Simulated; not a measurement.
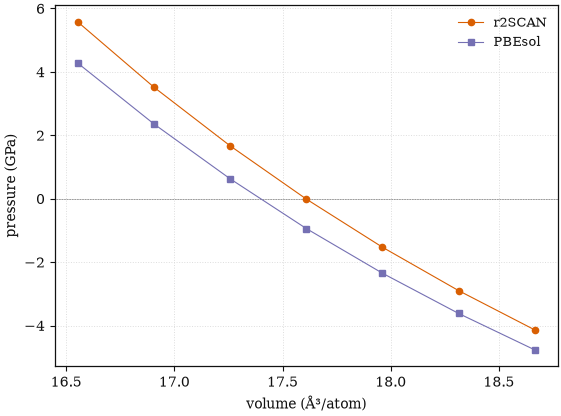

The figure shows the pressure against volume, with one curve for each functional, for MgS (space group Fm-3m).

Computed with an electronic-structure code: plane-wave DFT, no spin polarisation; energies at scaled volumes of the given cell, shape and fractions fixed, counted from the fit's minimum, third-order Birch-Murnaghan fit. All runs: no spin polarisation.

k mesh 9×9×9; occupations Fermi–Dirac; smearing width 0.05 eV; potentials built-in PAW.

Settings that differ: r2SCAN: density cutoff 2000 eV, wave cutoff 500 eV; PBEsol: density cutoff 1680 eV, wave cutoff 420 eV.

> Order the curves by fitted equilibrium volume, smallest first.

PBEsol 17.394, r2SCAN 17.607 Å³/atom.

> Order the curves by fitted bulk modulus, smallest first.

PBEsol 78.1, r2SCAN 79.8 GPa.

> For r2SCAN: what does the pressure do across the range?

It falls from 5.58 GPa at volume 16.55 Å³/atom to −4.14 GPa at 18.67 Å³/atom, and changes sign near 17.61 Å³/atom.

Cost: 16 timed runs behind this (inputs of 2 atoms) took 0.96 to 18 s of wall time each (median 2.4 s), on 2 threads of Arm Neoverse N1. The hosts were shared, so the times are rough. The program was a development build.
